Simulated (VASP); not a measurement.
## Run report: MgB2, optical-spectrum calculation (part 3 of 3)

MgB2 (P6/mmm, 3 atoms in the cell); Kohn-Sham DFT of a periodic cell, PBE, VASP PAW PBE potentials, recommended, no spin polarisation (VASP 6.6.1); cutoff 520 eV, 10×10×8 k-mesh, Gaussian smearing of 0.02 eV. The structure derives from an entry of the Crystallography Open Database.

Geometry of the input (Å; fractional positions):
```
3.0850  0.0000  0.0000
-1.5425  2.6717  0.0000
0.0000  0.0000  3.5230
Mg 0.0000  0.0000  0.0000
B  0.6667  0.3333  0.5000
B  0.3333  0.6667  0.5000
```

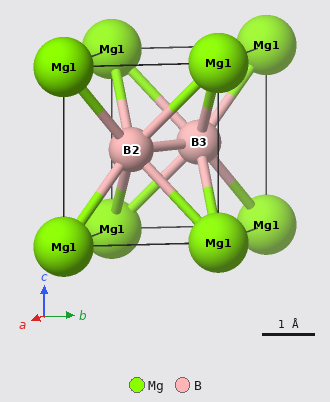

**Figure 1.** The structure as given in the input (ball-and-stick view of the cell of the calculation, seen slightly off an axis; atoms are numbered from 1 in the order of the input).

### Parts of OUTCAR, continued
```
  frequency dependent IMAGINARY DIELECTRIC FUNCTION (independent particle, no local field effects) current-current
     E(ev)      X         Y         Z        XY        YZ        ZX
  --------------------------------------------------------------------------------------------------------------
     0.00000    62.26018    62.26018    14.49327    -0.00000    -0.00000    -0.00000
     0.75928     3.93069     3.93069     1.50548    -0.00000    -0.00000    -0.00000
     1.51857     8.77731     8.77731     0.85214    -0.00000    -0.00000    -0.00000
     2.27785     8.03313     8.03313     0.72821     0.00000    -0.00000     0.00000
     3.03713     4.10140     4.10140     0.97284     0.00000    -0.00000     0.00000
     3.79642     1.53966     1.53966     2.03370    -0.00000     0.00000     0.00000
     4.55570     2.06079     2.06079    45.00138     0.00000     0.00000     0.00000
     5.31498     3.54768     3.54768     4.19557     0.00000    -0.00000    -0.00000
     6.07427     5.20428     5.20428     6.33252     0.00000     0.00000    -0.00000
     6.83355    12.02540    12.02540    13.17580     0.00000     0.00000    -0.00000
     7.59283     8.71991     8.71991     2.60537     0.00000    -0.00000    -0.00000
     8.35212    10.52844    10.52844     1.88410     0.00000    -0.00000    -0.00000
     9.11140     2.76786     2.76786     4.47883     0.00000    -0.00000     0.00000
     9.87068     1.56179     1.56179     2.42138     0.00000     0.00000     0.00000
    10.62996     1.28077     1.28077     4.18489     0.00000    -0.00000    -0.00000
    11.38925     1.70333     1.70333     2.08640     0.00000    -0.00000     0.00000
    12.14853     3.49878     3.49878     1.60704     0.00000    -0.00000    -0.00000
    12.90781     0.89857     0.89857     1.09653    -0.00000     0.00000     0.00000
    13.66710     0.65739     0.65739     0.93315    -0.00000    -0.00000     0.00000
    14.42638     0.61304     0.61304     1.13049     0.00000     0.00000    -0.00000
    15.18566     0.51814     0.51814     0.62141    -0.00000    -0.00000    -0.00000
    15.94495     0.77563     0.77563     0.30282     0.00000     0.00000     0.00000
    16.70423     0.53757     0.53757     0.38352    -0.00000     0.00000     0.00000
    17.46351     0.36066     0.36066     0.28038    -0.00000    -0.00000     0.00000
    18.22280     0.21048     0.21048     0.23728    -0.00000    -0.00000    -0.00000
    18.98208     0.25714     0.25714     0.53444     0.00000    -0.00000    -0.00000
    19.74136     0.28817     0.28817     0.20860    -0.00000     0.00000     0.00000
    20.50065     0.18679     0.18679     0.29792     0.00000    -0.00000     0.00000
    21.25993     0.27076     0.27076     0.23511     0.00000     0.00000    -0.00000
    22.01921     0.13756     0.13756     0.32055     0.00000     0.00000    -0.00000
    22.77850     0.16695     0.16695     0.16619    -0.00000    -0.00000     0.00000
    23.53778     0.16102     0.16102     0.24913     0.00000    -0.00000     0.00000
    24.29706     0.10077     0.10077     0.21970     0.00000     0.00000     0.00000
    25.05635     0.13930     0.13930     0.16755    -0.00000    -0.00000    -0.00000
    25.81563     0.16231     0.16231     0.14036    -0.00000    -0.00000     0.00000
    26.57491     0.10220     0.10220     0.15480    -0.00000    -0.00000    -0.00000
    27.33419     0.08572     0.08572     0.10961    -0.00000    -0.00000     0.00000
    28.09348     0.08443     0.08443     0.11828     0.00000     0.00000    -0.00000
    28.85276     0.03820     0.03820     0.09279    -0.00000     0.00000     0.00000
    29.61204     0.04126     0.04126     0.11789     0.00000    -0.00000     0.00000
    30.37133     0.04309     0.04309     0.08694    -0.00000    -0.00000     0.00000
    31.13061     0.05305     0.05305     0.11147    -0.00000    -0.00000    -0.00000
    31.88989     0.05789     0.05789     0.11331     0.00000     0.00000    -0.00000
    32.64918     0.07952     0.07952     0.11825    -0.00000     0.00000    -0.00000
    33.40846     0.05152     0.05152     0.09258     0.00000     0.00000    -0.00000
    34.16774     0.05493     0.05493     0.07110    -0.00000     0.00000     0.00000
    34.92703     0.03876     0.03876     0.06702     0.00000     0.00000     0.00000
    35.68631     0.03422     0.03422     0.07576     0.00000     0.00000     0.00000
    36.44559     0.05294     0.05294     0.06056     0.00000    -0.00000     0.00000
    37.20488     0.02836     0.02836     0.02626    -0.00000     0.00000     0.00000
    37.96416     0.02675     0.02675     0.02351     0.00000    -0.00000     0.00000
    38.72344     0.04650     0.04650     0.05099    -0.00000    -0.00000     0.00000
    39.48273     0.04012     0.04012     0.03214     0.00000    -0.00000     0.00000
    40.24201     0.03875     0.03875     0.02879    -0.00000     0.00000     0.00000
    41.00129     0.03030     0.03030     0.02931    -0.00000     0.00000    -0.00000
    41.76058     0.04154     0.04154     0.04484     0.00000    -0.00000     0.00000
    42.51986     0.03275     0.03275     0.03545    -0.00000    -0.00000     0.00000
    43.27914     0.02652     0.02652     0.03030     0.00000     0.00000    -0.00000
    44.03842     0.02695     0.02695     0.02507     0.00000    -0.00000    -0.00000
    44.79771     0.02379     0.02379     0.02585     0.00000    -0.00000    -0.00000
    45.55699     0.02387     0.02387     0.02754    -0.00000    -0.00000     0.00000
    46.31627     0.02829     0.02829     0.01891     0.00000    -0.00000    -0.00000
    47.07556     0.02997     0.02997     0.02575    -0.00000    -0.00000     0.00000
    47.83484     0.01930     0.01930     0.03150    -0.00000     0.00000     0.00000
    48.59412     0.01587     0.01587     0.02522     0.00000    -0.00000     0.00000
    49.35341     0.01592     0.01592     0.02102     0.00000     0.00000    -0.00000
    50.11269     0.00939     0.00939     0.01617    -0.00000    -0.00000    -0.00000
    50.87197     0.01053     0.01053     0.02345     0.00000    -0.00000    -0.00000
    51.63126     0.00707     0.00707     0.01345     0.00000    -0.00000    -0.00000
    52.39054     0.00691     0.00691     0.00795     0.00000    -0.00000     0.00000
    53.14982     0.00655     0.00655     0.00890    -0.00000    -0.00000    -0.00000
    53.90911     0.00608     0.00608     0.01153    -0.00000    -0.00000     0.00000
    54.66839     0.00338     0.00338     0.01244    -0.00000    -0.00000     0.00000
    55.42767     0.00253     0.00253     0.00392    -0.00000     0.00000    -0.00000
    56.18696     0.00161     0.00161     0.00424    -0.00000    -0.00000     0.00000
    56.94624     0.00129     0.00129     0.00206    -0.00000     0.00000     0.00000
    57.70552     0.00086     0.00086     0.00343     0.00000    -0.00000     0.00000
    58.46481     0.00077     0.00077     0.00164    -0.00000    -0.00000     0.00000
    59.22409     0.00036     0.00036     0.00233     0.00000     0.00000    -0.00000
    59.98337     0.00018     0.00018     0.00041    -0.00000    -0.00000    -0.00000
    60.74265     0.00007     0.00007     0.00023    -0.00000    -0.00000    -0.00000
    61.50194     0.00011     0.00011     0.00013    -0.00000    -0.00000    -0.00000
    62.26122     0.00005     0.00005     0.00008    -0.00000    -0.00000    -0.00000
    63.02050     0.00004     0.00004     0.00006    -0.00000    -0.00000    -0.00000
    63.77979     0.00003     0.00003     0.00005    -0.00000    -0.00000    -0.00000
    64.53907     0.00003     0.00003     0.00005    -0.00000    -0.00000    -0.00000
    65.29835     0.00003     0.00003     0.00004    -0.00000    -0.00000    -0.00000
    66.05764     0.00002     0.00002     0.00004    -0.00000    -0.00000    -0.00000
    66.81692     0.00002     0.00002     0.00003    -0.00000    -0.00000    -0.00000
    67.57620     0.00002     0.00002     0.00003    -0.00000    -0.00000    -0.00000
    68.33549     0.00002     0.00002     0.00003    -0.00000    -0.00000    -0.00000
    69.09477     0.00002     0.00002     0.00002    -0.00000    -0.00000    -0.00000
    69.85405     0.00002     0.00002     0.00002    -0.00000    -0.00000    -0.00000
    70.61334     0.00001     0.00001     0.00002    -0.00000    -0.00000    -0.00000
    71.37262     0.00001     0.00001     0.00002    -0.00000    -0.00000    -0.00000
    72.13190     0.00001     0.00001     0.00002    -0.00000     0.00000    -0.00000
    72.89119     0.00001     0.00001     0.00002    -0.00000     0.00000    -0.00000
    73.65047     0.00001     0.00001     0.00001    -0.00000     0.00000    -0.00000
    74.40975     0.00001     0.00001     0.00001    -0.00000     0.00000    -0.00000
    75.16904     0.00001     0.00001     0.00001    -0.00000     0.00000    -0.00000

  frequency dependent      REAL DIELECTRIC FUNCTION (independent particle, no local field effects) current-current
     E(ev)        X           Y           Z          XY          YZ          ZX
  --------------------------------------------------------------------------------------------------------------
     0.00000    20.72972    20.72972     6.49400    -0.00000    -0.00000    -0.00000
     0.75928     6.80540     6.80540     6.59883    -0.00000    -0.00000    -0.00000
     1.51857    14.57352    14.57352     6.95057     0.00000    -0.00000    -0.00000
     2.27785     5.25506     5.25506     7.69183     0.00000    -0.00000    -0.00000
     3.03713    -1.65208    -1.65208     9.06159    -0.00000     0.00000     0.00000
     3.79642     3.10640     3.10640    13.51836     0.00000     0.00000    -0.00000
     4.55570     5.37842     5.37842     5.19818     0.00000    -0.00000    -0.00000
     5.31498     5.97429     5.97429     3.97866    -0.00000    -0.00000    -0.00000
     6.07427     8.42318     8.42318     4.44610     0.00000    -0.00000    -0.00000
     6.83355     3.20996     3.20996    -7.23264    -0.00000    -0.00000     0.00000
     7.59283    -3.87054    -3.87054    -4.51479    -0.00000     0.00000    -0.00000
     8.35212    -2.76728    -2.76728    -0.23023    -0.00000    -0.00000    -0.00000
     9.11140    -5.90522    -5.90522    -1.22683    -0.00000     0.00000     0.00000
     9.87068    -2.77592    -2.77592    -0.57505    -0.00000    -0.00000    -0.00000
    10.62996    -1.16813    -1.16813     0.68433    -0.00000    -0.00000     0.00000
    11.38925    -1.57062    -1.57062    -2.58818    -0.00000     0.00000    -0.00000
    12.14853    -1.35827    -1.35827    -0.81829    -0.00000     0.00000     0.00000
    12.90781    -1.74370    -1.74370    -0.21359    -0.00000    -0.00000     0.00000
    13.66710    -0.87826    -0.87826    -0.30030    -0.00000     0.00000    -0.00000
    14.42638    -0.82406    -0.82406    -1.03517    -0.00000     0.00000     0.00000
    15.18566    -0.38778    -0.38778    -0.70740    -0.00000     0.00000    -0.00000
    15.94495    -0.38873    -0.38873    -0.34429     0.00000    -0.00000    -0.00000
    16.70423    -0.49228    -0.49228    -0.08823    -0.00000     0.00000     0.00000
    17.46351    -0.33453    -0.33453    -0.05171    -0.00000     0.00000    -0.00000
    18.22280    -0.12509    -0.12509     0.22004    -0.00000     0.00000    -0.00000
    18.98208     0.12694     0.12694     0.20777    -0.00000     0.00000     0.00000
    19.74136     0.19221     0.19221     0.21890    -0.00000     0.00000     0.00000
    20.50065     0.18229     0.18229     0.32429    -0.00000     0.00000     0.00000
    21.25993     0.15164     0.15164     0.35442    -0.00000     0.00000    -0.00000
    22.01921     0.29731     0.29731     0.43875    -0.00000    -0.00000     0.00000
    22.77850     0.38307     0.38307     0.43472    -0.00000     0.00000     0.00000
    23.53778     0.38266     0.38266     0.43282    -0.00000    -0.00000     0.00000
    24.29706     0.38602     0.38602     0.48660    -0.00000     0.00000     0.00000
    25.05635     0.47100     0.47100     0.55620    -0.00000     0.00000    -0.00000
    25.81563     0.45167     0.45167     0.51611    -0.00000     0.00000     0.00000
    26.57491     0.51562     0.51562     0.54427    -0.00000    -0.00000     0.00000
    27.33419     0.50418     0.50418     0.57298    -0.00000     0.00000    -0.00000
    28.09348     0.56050     0.56050     0.63911    -0.00000     0.00000    -0.00000
    28.85276     0.58672     0.58672     0.64257    -0.00000     0.00000     0.00000
    29.61204     0.62036     0.62036     0.64368    -0.00000    -0.00000     0.00000
    30.37133     0.63640     0.63640     0.63331    -0.00000     0.00000    -0.00000
    31.13061     0.67613     0.67613     0.68700    -0.00000     0.00000     0.00000
    31.88989     0.67563     0.67563     0.65654    -0.00000     0.00000     0.00000
    32.64918     0.68198     0.68198     0.66848    -0.00000     0.00000    -0.00000
    33.40846     0.69095     0.69095     0.66553    -0.00000     0.00000     0.00000
    34.16774     0.71524     0.71524     0.68205    -0.00000     0.00000     0.00000
    34.92703     0.71748     0.71748     0.71274    -0.00000     0.00000     0.00000
    35.68631     0.73641     0.73641     0.72291    -0.00000    -0.00000     0.00000
    36.44559     0.74846     0.74846     0.69017    -0.00000    -0.00000     0.00000
    37.20488     0.75969     0.75969     0.73802    -0.00000    -0.00000     0.00000
    37.96416     0.77903     0.77903     0.76018    -0.00000     0.00000     0.00000
    38.72344     0.79130     0.79130     0.78541    -0.00000     0.00000     0.00000
    39.48273     0.76954     0.76954     0.76295    -0.00000     0.00000    -0.00000
    40.24201     0.79373     0.79373     0.79367    -0.00000     0.00000     0.00000
    41.00129     0.79384     0.79384     0.79883    -0.00000    -0.00000     0.00000
    41.76058     0.80681     0.80681     0.80108    -0.00000     0.00000     0.00000
    42.51986     0.79932     0.79932     0.80206    -0.00000     0.00000    -0.00000
    43.27914     0.80525     0.80525     0.80682    -0.00000    -0.00000     0.00000
    44.03842     0.81537     0.81537     0.82416    -0.00000     0.00000    -0.00000
    44.79771     0.82395     0.82395     0.82346    -0.00000     0.00000     0.00000
    45.55699     0.82277     0.82277     0.82583    -0.00000     0.00000     0.00000
    46.31627     0.83646     0.83646     0.84281    -0.00000     0.00000     0.00000
    47.07556     0.83585     0.83585     0.85033    -0.00000     0.00000     0.00000
    47.83484     0.83538     0.83538     0.85703    -0.00000     0.00000     0.00000
    48.59412     0.84473     0.84473     0.84760    -0.00000     0.00000    -0.00000
    49.35341     0.84791     0.84791     0.85213    -0.00000     0.00000    -0.00000
    50.11269     0.85216     0.85216     0.85474    -0.00000     0.00000     0.00000
    50.87197     0.85890     0.85890     0.85390    -0.00000     0.00000     0.00000
    51.63126     0.86338     0.86338     0.85949    -0.00000     0.00000    -0.00000
    52.39054     0.86590     0.86590     0.86439    -0.00000     0.00000     0.00000
    53.14982     0.86927     0.86927     0.87098    -0.00000     0.00000     0.00000
    53.90911     0.87338     0.87338     0.87130    -0.00000     0.00000     0.00000
    54.66839     0.87730     0.87730     0.87473    -0.00000     0.00000    -0.00000
    55.42767     0.88127     0.88127     0.87753    -0.00000     0.00000     0.00000
    56.18696     0.88599     0.88599     0.88268    -0.00000     0.00000     0.00000
    56.94624     0.88983     0.88983     0.88857    -0.00000     0.00000     0.00000
    57.70552     0.89315     0.89315     0.88974    -0.00000     0.00000     0.00000
    58.46481     0.89658     0.89658     0.89484    -0.00000     0.00000     0.00000
    59.22409     0.89960     0.89960     0.89674    -0.00000     0.00000     0.00000
    59.98337     0.90270     0.90270     0.90138    -0.00000     0.00000     0.00000
    60.74265     0.90569     0.90569     0.90464    -0.00000     0.00000     0.00000
    61.50194     0.90842     0.90842     0.90730    -0.00000     0.00000     0.00000
    62.26122     0.91098     0.91098     0.91024    -0.00000     0.00000     0.00000
    63.02050     0.91343     0.91343     0.91290    -0.00000     0.00000     0.00000
    63.77979     0.91575     0.91575     0.91539    -0.00000     0.00000     0.00000
    64.53907     0.91796     0.91796     0.91773    -0.00000     0.00000     0.00000
    65.29835     0.92007     0.92007     0.91995    -0.00000     0.00000     0.00000
    66.05764     0.92209     0.92209     0.92206    -0.00000     0.00000     0.00000
    66.81692     0.92402     0.92402     0.92408    -0.00000     0.00000     0.00000
    67.57620     0.92588     0.92588     0.92600    -0.00000     0.00000     0.00000
    68.33549     0.92766     0.92766     0.92785    -0.00000     0.00000     0.00000
    69.09477     0.92938     0.92938     0.92961    -0.00000     0.00000     0.00000
    69.85405     0.93103     0.93103     0.93131    -0.00000     0.00000     0.00000
    70.61334     0.93262     0.93262     0.93293    -0.00000     0.00000     0.00000
    71.37262     0.93415     0.93415     0.93450    -0.00000     0.00000     0.00000
    72.13190     0.93562     0.93562     0.93601    -0.00000     0.00000     0.00000
    72.89119     0.93705     0.93705     0.93746    -0.00000     0.00000     0.00000
    73.65047     0.93842     0.93842     0.93885    -0.00000     0.00000     0.00000
    74.40975     0.93975     0.93975     0.94020    -0.00000     0.00000     0.00000
    75.16904     0.94104     0.94104     0.94150    -0.00000     0.00000     0.00000
```

### CONTCAR
```
MgB2
   1.00000000000000
     3.0850000000000000    0.0000000000000000    0.0000000000000000
    -1.5425000000000000    2.6716883707000001    0.0000000000000000
     0.0000000000000000    0.0000000000000000    3.5230000000000001
  Mg              B
     1     2
Direct
     0.0000000000000000    0.0000000000000000    0.0000000000000000
     0.6666666667000030    0.3333333332999970    0.5000000000000000
     0.3333333332999970    0.6666666667000030    0.5000000000000000

  0.00000000E+00  0.00000000E+00  0.00000000E+00
  0.00000000E+00  0.00000000E+00  0.00000000E+00
  0.00000000E+00  0.00000000E+00  0.00000000E+00
```

### Key numbers

```tsv
quantity	value
outcome	converged
space group (tolerance 0.01 Å)	P6/mmm (191)
electrons treated	8
free energy	−15.3205 eV
Fermi energy of the self-consistent step	5.303 eV
gap on the k-point mesh	none (metallic)
pressure	−1.12 GPa
largest force (length of the vector)	under 0.001 eV/Å
hardware	1 thread of Intel Xeon (Granite Rapids), 64 GiB of memory available, shared host
```
